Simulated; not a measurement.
System: Ta₂Si, space group I4/mcm (No. 140).

Starting cell:
```
CELL_PARAMETERS angstrom
-3.06838 3.06838 2.51990
3.06838 -3.06838 2.51990
3.06838 3.06838 -2.51990
ATOMIC_POSITIONS crystal
Ta 0.66307 0.83693 0.50000
Ta 0.83693 0.33693 0.17387
Ta 0.33693 0.16307 0.50000
Ta 0.16307 0.66307 0.82613
Si 0.25000 0.25000 0.00000
Si 0.75000 0.75000 0.00000
```

Computed with an electronic-structure code: biaxial strain in the xy plane and strain along z of a crystal, fractional coordinates fixed, by plane-wave density functional theory with PAW datasets, free energies less that of the undisturbed cell. Level: PBEsol, no spin polarisation.

```json
{"setting": "wave cutoff", "value": "420 eV"}
{"setting": "k mesh", "value": "12×12×12"}
{"setting": "occupations", "value": "Gaussian"}
{"setting": "smearing width", "value": "0.15 eV"}
{"setting": "k shift", "value": "(0, 0, 0) (mesh steps)"}
{"setting": "start", "value": "relaxed"}
```

Describe the result: the map of the energy change over strain zz and strain xx = yy. The grid: strain zz −0.08, −0.04, 0, 0.04, 0.08 ; strain xx = yy −0.08, −0.04, 0, 0.04, 0.08.

At the origin the energy is lower than all eight neighbouring grid points, so a minimum lies at or close to the given structure. The energy change is least, 0 meV/atom, at strain zz of 0 and strain xx = yy of 0, and largest, 835 meV/atom, at strain zz of −0.08 and strain xx = yy of −0.08. Near the origin the softest direction lies along strain zz, turned by about 21° so that strain xx = yy takes the opposite sign; the curvature across the valley is 5.0 times that along it.

Energy change (meV/atom); rows strain xx = yy, columns strain zz:
```
       -0.08  -0.04    0  0.04  0.08
-0.08    835    577  411   319   283
-0.04    360    184   92    63    83
    0    144     32    0    24    89
 0.04    125     64   77   144   247
 0.08    250    229  278   377   510
```

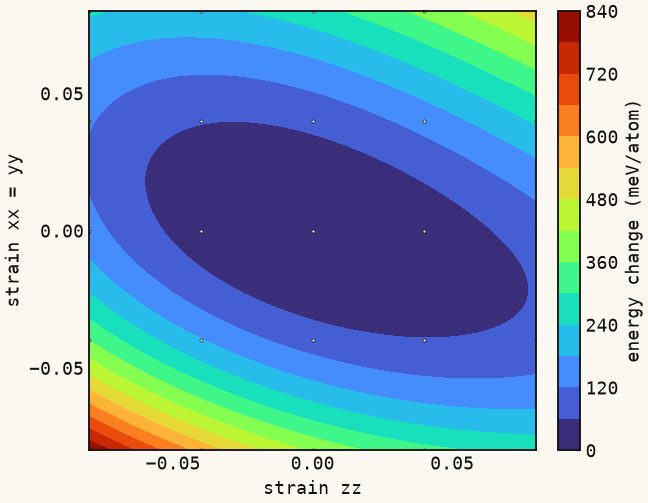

Time and hardware: 25 of the runs behind this (PBEsol single point; inputs of 6 atoms) needed 3.4 to 5.8 s of wall time each (median 4.2 s), on 2 threads of AMD EPYC 9R45 (Zen 5). Launch command: `dft run input.yaml --threads 2 --pin off --max-ram 5120MiB --backend cpu --events-out ev --progress --plain --runs-dir out`. The hosts were shared, so the times are rough. The program was a development build.
